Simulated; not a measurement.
# TiTe2 (P-3m1): notebook

Runs on TiTe2. Level: PBE. Tasks: single point, relaxation of cell and atoms.

All numbers are computed with an electronic-structure code; they aren't measurements. Logs are shortened: lines on timing, memory, paths and dates and some standing lists are left out, and cuts for length are marked.

## 1. The structure

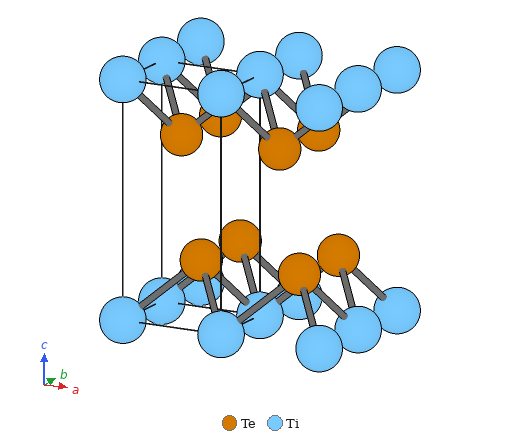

The structure, seen slightly off an axis (tellurium orange, titanium blue).

## 2. Single point, PBE

The input, input.yaml:

```yaml
crystal:
  lattice:
    - [3.777, 0.0, 0.0]
    - [-1.8885, 3.2709779501, 0.0]
    - [0.0, 0.0, 6.498]
  atoms:
    - { symbol: Te, position: [0.3333333333, 0.6666666667, 0.7372] }
    - { symbol: Te, position: [0.6666666667, 0.3333333333, 0.2628] }
    - { symbol: Ti, position: [0.0, 0.0, 0.0] }
hamiltonian:
  xc: pbe
  pseudopotentials: { kind: paw }
kpoints:
  mp_grid: { grid: [8, 8, 4] }
scf:
  occupations: { method: gaussian, width: 0.011 }
output:
  forces: true
  stress: true
  eigenvalues: true
```

Potentials or basis: built-in PAW.

Run with:

```sh
dft run input.yaml --threads 2 --pin off --max-ram 5632MiB --backend cpu --events-out ev --progress --plain --runs-dir out
```

Log:

```text
Warning: RAYON_NUM_THREADS=2 ignored (pool sized by the plan → 2); use --threads N
Engine: dft, x86_64-unknown-linux-gnu
Pseudopotentials: kind: paw
Pseudopotential: Te, paw, valence charge 16, recommended cutoff 420 eV (normal), Te.paw
Pseudopotential: Ti, paw, valence charge 12, recommended cutoff 420 eV (normal), Ti.paw
Functional definition: PBE
  parameter kappa = 0.804
  parameter beta = 0.06672455060314922
  exchange = pbe_x(kappa = kappa, mu = beta*pi^2/3)
  correlation = pbe_c(beta = beta)
Crystal: 3 atoms, lattice volume = 80.279 Å³
Basis set: ecut = 420 eV, 1581 PW (Γ), exchange–correlation on 54×54×90 points (8 copies of the dense FFT grid, shifted against one another)
Bands: 27, of which v1, the nominal top of the filled ones, is band 22 counted from 1 (21 counted from 0)
Symmetry: 12 space group operations
Space group: P-3m1 (ITA 164), of the structure as read, at distance tolerance 4.3e-5 Å
k-points: 35 of 256
Non-local potential: Te, projectors of the file, l = 0: 2, l = 1: 2, l = 2: 2, l = 3: 2
Non-local potential: Ti, projectors of the file, l = 0: 3, l = 1: 2, l = 2: 3, l = 3: 1
PAW form: soft (Blöchl's): semilocal exchange-correlation on the pseudo side does not see the compensation charge
PAW one-centre angular grid: Te, 590 points (default); XC on 64 Gauss nodes
PAW one-centre angular grid: Ti, 590 points (default); XC on 64 Gauss nodes
Initial density: superposition of atomic densities (neutral atoms: chi_scale 0, normalization atom), corrected by the library's trained network
Initial wavefunctions: pseudopotential atomic-orbital guess
Functional: x = pbe(κ = 0.804, μ = 0.2195149727645171), c = pbe(β = 0.06672455060314922)
SCF iter   1: F=—  HF=-16461.678266 eV  |F-HF|=—  |Δ(HF+E_count)|=         —  Δρ=3.28e-3  dr2=1.54e-2  ethr=1.77e-3  ⟨swp⟩=6.3  Hψ=4316  notcnv=0
preconditioner: auto → LDOS  [metal: Δε(μ)=0.008 eV  Ē_g=6.309 eV  σ=0.011 eV  W_gap=0.40  n_scr=22 (ndim 8)  ℏωp=16.6 eV  f_vac=0.014  D(μ)=4.31/eV (n_scr^D=36)  β→1.0]
SCF iter   2: F=—  HF=-16461.676698 eV  |F-HF|=—  |Δ(HF+E_count)|=   1.57e-3  Δρ=1.14e-3  dr2=7.49e-4  ethr=3.51e-5  ⟨swp⟩=2.8  Hψ=2007  notcnv=0  defer=35
SCF iter   3: F=—  HF=-16461.676604 eV  |F-HF|=—  |Δ(HF+E_count)|=   9.46e-5  Δρ=6.01e-4  dr2=4.14e-4  ethr=1.70e-6  ⟨swp⟩=2.1  Hψ=1791  notcnv=0  defer=35
SCF iter   4: F=—  HF=-16461.676496 eV  |F-HF|=—  |Δ(HF+E_count)|=   1.07e-4  Δρ=2.59e-4  dr2=1.11e-4  ethr=9.42e-7  ⟨swp⟩=2.0  Hψ=1712  notcnv=0  defer=35
SCF iter   5: F=—  HF=-16461.676483 eV  |F-HF|=—  |Δ(HF+E_count)|=   1.37e-5  Δρ=6.84e-5  dr2=4.21e-6  ethr=2.52e-7  ⟨swp⟩=2.4  Hψ=1241  notcnv=0  defer=35
SCF iter   6: F=—  HF=-16461.676467 eV  |F-HF|=—  |Δ(HF+E_count)|=   1.58e-5  Δρ=1.03e-5  dr2=7.33e-8  ethr=2.27e-10  ⟨swp⟩=7.5  Hψ=4524  notcnv=0
SCF iter   7: F=-16461.676467 eV  HF=-16461.676467 eV  |F-HF|=4.04e-9  |Δ(HF+E_count)|=   1.69e-8  Δρ=2.39e-6  dr2=5.37e-9  ethr=1.67e-10  ⟨swp⟩=2.3  Hψ=3500  notcnv=0
SCF 1 converged in 7 iterations: F = -16461.676467 eV  dr2 = 5.37e-9
SCF converged after 7 iterations
Free energy (F): -16461.676467 eV
Harris-Foulkes:  -16461.676467 eV  (|F-HF|=4.04e-9)
Internal energy: -16461.676316 eV  (E = F + TS)
E sigma→0 (E₀):  -16461.676392 eV
Entropy (-TS):   -0.000150 eV (-0.050 meV/atom)
Fermi energy:    10.233065 eV
--- Per-component energies (eV) ---
  E_band       = -668.459196
  E_kinetic    = 633.159972
  E_local      = -3434.077878  (includes V_loc(G=0)·N_el)
  E_nonlocal   = -611.970124
  E_hartree    = 2003.288861
  E_xc         = -346.536598
  E_vxc        = -330.937034  (∫ρ·V_xc dr)
  E_paw        = -10372.598638  (= ΣΔE_a)
  E_vpaw       = -931.215199  (= ΣTr[D̂ρ^β])
  E_aug_tail   = -0.000223  (compensation charges beyond the density's cutoff)
  E_ewald      = -4332.941691
  E_smearing   = -0.000150  (= −TS)
  E_closure    = 0.000000  (closes the sum)
  Σ components = -16461.676467   (vs F -16461.676467, Δ=0.00e0)
--- Forces (eV/Å), atoms counted from 1 ---
  atom   1  Te     0.00000000    -0.00000000    -0.01508771
  atom   2  Te     0.00000000     0.00000000     0.01508771
  atom   3  Ti     0.00000000     0.00000000     0.00000000
  max |Σ_I F_I| component: 1.73e-18 eV/Å
--- Stress (GPa, compression-positive) ---
        0.680885      -0.000000      -0.000000
        0.000000       0.680885       0.000000
       -0.000000      -0.000000       1.297020
  P = ⅓ Tr σ = 0.8863 GPa (8.863 kbar)
--- Band table (eV; the first three rows and the last of 35) ---
  k-point 0: bands = ["-47.1952", "-26.2421", "-26.2421", "-26.2380", "-26.2380", "-26.2194", "-26.2194", "-26.2177", "-26.2177", "-26.2107", "-26.2087", "-23.4445", "-23.4445", "-23.4200", "-2.1361", "-0.6319", "5.0475", "8.5920", "8.5920", "10.6190", "10.6667", "10.6667", "10.8406", "11.3384", "11.3384", "13.3264", "13.3264"]
  k-point 1: bands = ["-47.1952", "-26.2433", "-26.2433", "-26.2371", "-26.2371", "-26.2190", "-26.2190", "-26.2178", "-26.2178", "-26.2104", "-26.2090", "-23.4446", "-23.4446", "-23.4201", "-1.9751", "-0.9260", "5.6867", "8.6268", "8.6268", "9.2524", "10.6609", "10.6609", "11.1715", "11.1715", "11.2160", "13.5471", "13.5471"]
  k-point 2: bands = ["-47.1952", "-26.2441", "-26.2441", "-26.2365", "-26.2365", "-26.2185", "-26.2185", "-26.2181", "-26.2181", "-26.2098", "-26.2096", "-23.4446", "-23.4446", "-23.4201", "-1.6221", "-1.3992", "6.9706", "7.6301", "8.6638", "8.6638", "10.6561", "10.6561", "11.0217", "11.0217", "11.2893", "13.7567", "13.7567"]
  k-point 34: bands = ["-47.1923", "-26.2435", "-26.2364", "-26.2350", "-26.2326", "-26.2215", "-26.2210", "-26.2190", "-26.2175", "-26.2041", "-26.2039", "-23.4826", "-23.4689", "-23.3991", "-0.1684", "-0.0727", "5.8925", "6.1063", "7.0467", "7.2808", "8.4638", "8.7156", "10.9718", "11.3699", "11.4395", "12.8944", "13.5511"]
```

Wall time 1.4 s (2 threads of Intel Xeon 6975P-C (Granite Rapids), shared host); peak memory 0.46 GiB.

Results:

```
Free energy            : -16461.6765 eV
Pressure               : 0.9 GPa
Largest force          : 0.015 eV/Å
Band gap on the k mesh : none (metal or under the smearing width)
```

Forces in eV/Å, atoms in the order of the input:
```
Te   0.000  0.000 -0.015
Te   0.000  0.000  0.015
Ti   0.000  0.000  0.000
```

Caveat: this functional lacks dispersion, which binds the layers, so pressure and spacing across them come out too large.

## 3. Relaxation of cell and atoms, PBE

Changes to input.yaml since step 2:

```diff
@@ -15,3 +15,3 @@
 scf:
-  occupations: { method: gaussian, width: 0.011 }
+  occupations: { method: fermi_dirac, width: 0.05 }
 output:
@@ -19,2 +19,5 @@
   stress: true
-  eigenvalues: true
+relax:
+  f_tol: 0.01
+  max_steps: 40
+  cell: { stress_tol: 0.05 }
```

Potentials or basis: built-in PAW.

Run with:

```sh
dft run input.yaml --threads 2 --pin off --max-ram 5632MiB --backend cpu --events-out ev --progress --plain --runs-dir out
```

Log:

```text
Warning: RAYON_NUM_THREADS=2 ignored (pool sized by the plan → 2); use --threads N
[... 9 set-up lines as earlier in the session ...]
Crystal: 3 atoms, lattice volume = 80.279 Å³
Basis set: ecut = 420 eV, 1581 PW (Γ), exchange–correlation on 54×54×90 points (8 copies of the dense FFT grid, shifted against one another)
Bands: 27, of which v1, the nominal top of the filled ones, is band 22 counted from 1 (21 counted from 0)
[... 2 set-up lines as earlier in the session ...]
k-points: 35 of 256
[... 8 set-up lines as earlier in the session ...]
SCF iter   1: F=—  HF=-16461.684603 eV  |F-HF|=—  |Δ(HF+E_count)|=         —  Δρ=3.18e-3  dr2=1.45e-2  ethr=1.77e-3  ⟨swp⟩=6.1  Hψ=4238  notcnv=0
preconditioner: auto → LDOS  [metal: Δε(μ)=0.058 eV  Ē_g=6.304 eV  σ=0.050 eV  W_gap=0.28  n_scr=22 (ndim 8)  ℏωp=16.6 eV  f_vac=0.014  D(μ)=1.36/eV (n_scr^D=2)  β→1.0]
SCF iter   2: F=—  HF=-16461.685060 eV  |F-HF|=—  |Δ(HF+E_count)|=   4.56e-4  Δρ=3.45e-3  dr2=1.90e-2  ethr=3.30e-5  ⟨swp⟩=2.1  Hψ=2048  notcnv=0
SCF iter   3: F=—  HF=-16461.682927 eV  |F-HF|=—  |Δ(HF+E_count)|=   2.13e-3  Δρ=4.78e-4  dr2=3.92e-4  ethr=3.30e-5  ⟨swp⟩=2.4  Hψ=1238  notcnv=0
[... 67 lines left out ...]
Harris-Foulkes:  -16461.693410 eV  (|F-HF|=0.00e0)
Internal energy: -16461.680999 eV  (E = F + TS)
E sigma→0 (E₀):  -16461.687205 eV
Entropy (-TS):   -0.012411 eV (-4.137 meV/atom)
Fermi energy:    9.644033 eV
--- Per-component energies (eV) ---
  E_band       = -693.778999
  E_kinetic    = 632.321898
  E_local      = -3636.232708  (includes V_loc(G=0)·N_el)
  E_nonlocal   = -612.042837
  E_hartree    = 2091.822232
  E_xc         = -346.138120
  E_vxc        = -330.376248  (∫ρ·V_xc dr)
  E_paw        = -10372.508661  (= ΣΔE_a)
  E_vpaw       = -931.093347  (= ΣTr[D̂ρ^β])
  E_aug_tail   = -0.000227  (compensation charges beyond the density's cutoff)
  E_ewald      = -4218.902576
  E_smearing   = -0.012411  (= −TS)
  E_closure    = -0.000000  (closes the sum)
  Σ components = -16461.693410   (vs F -16461.693410, Δ=0.00e0)
--- Forces (eV/Å), atoms counted from 1 ---
  atom   1  Te     0.00000000    -0.00000000    -0.00005545
  atom   2  Te    -0.00000000     0.00000000     0.00005545
  atom   3  Ti     0.00000000    -0.00000000     0.00000000
  max |Σ_I F_I| component: 5.78e-19 eV/Å
--- Stress (GPa, compression-positive) ---
       -0.005615      -0.000000       0.000000
       -0.000000      -0.005615       0.000000
        0.000000       0.000000       0.018933
  P = ⅓ Tr σ = 0.0026 GPa (0.026 kbar)
--- Relaxed structure (5 steps of the walk, 5 accepted, 1 SCFs on fresh bases) ---
  F+E_penalty+E_count = -16461.69341036 eV   max|allowed force component| = 5.545e-5 eV/Å   (the final SCF, on the basis selected at the relaxed cell)
  cell:  # Å, volume = 83.5664 Å³
    - [3.7881494851495416, 8.852759602661029e-34, 1.8291728701693296e-17]
    - [-1.8940747425747708, 3.280633687472445, -9.145864350846648e-18]
    - [3.1469328330286155e-17, 3.7471626276820622e-34, 6.724293623487133]
  atoms:
    - { symbol: Te, position: [0.3333333333333333, 0.6666666666666666, 0.7449330620001247] }
    - { symbol: Te, position: [0.6666666666666666, 0.3333333333333333, 0.2550669379998753] }
    - { symbol: Ti, position: [-4.180347609591404e-34, -7.687023810206553e-35, -1.4836824602749686e-67] }
```

Run time: 6.8 s. Hardware: 2 threads of Intel Xeon 6975P-C (Granite Rapids), shared host; peak memory 0.48 GiB.

Results:

| Quantity | Value |
| --- | --- |
| Free energy | -16461.6934 eV |
| Relaxed volume | 27.86 Å³/atom |
| Relaxed cell | a = 3.788 Å, b = 3.788 Å, c = 6.724 Å, α = 90.00°, β = 90.00°, γ = 120.00° |
| Space group after relaxing | P-3m1 (No. 164) |
| Energy gained by relaxing | 3.5 meV/atom |
| Ionic steps | 6 |
| Pressure after relaxing | 0.0 GPa |

Step by step:
| step | energy change (eV) | largest force (eV/Å) | volume (Å³) |
| --- | --- | --- | --- |
| 1 | 0.0000 | 0.0120 | 80.28 |
| 2 | -0.0044 | 0.1261 | 84.79 |
| 3 | -0.0074 | 0.1244 | 84.04 |
| 4 | -0.0099 | 0.0090 | 83.55 |
| 5 | -0.0101 | 0.0001 | 83.57 |
| 6 | -0.0105 | 0.0001 | 83.57 |

Final structure:
```
Te Ti
1.0
     3.78815    0.00000    0.00000
    -1.89407    3.28063    0.00000
     0.00000    0.00000    6.72429
Te Ti
2 1
Direct
  0.33333 0.66667 0.74493
  0.66667 0.33333 0.25507
  0.00000 0.00000 0.00000
```

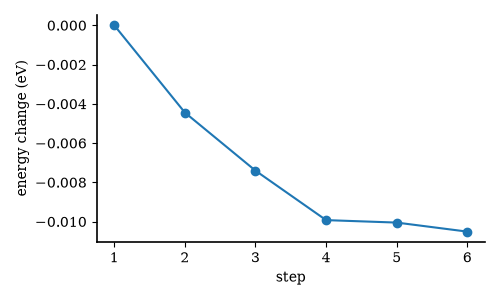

Energy along the run.

Caveat: the plane-wave basis is chosen anew once the cell has moved, so the energies of steps on either side of that aren't comparable; this functional lacks dispersion, which binds the layers, so pressure and spacing across them come out too large. PBE usually gives volumes a little too large and moduli too small.
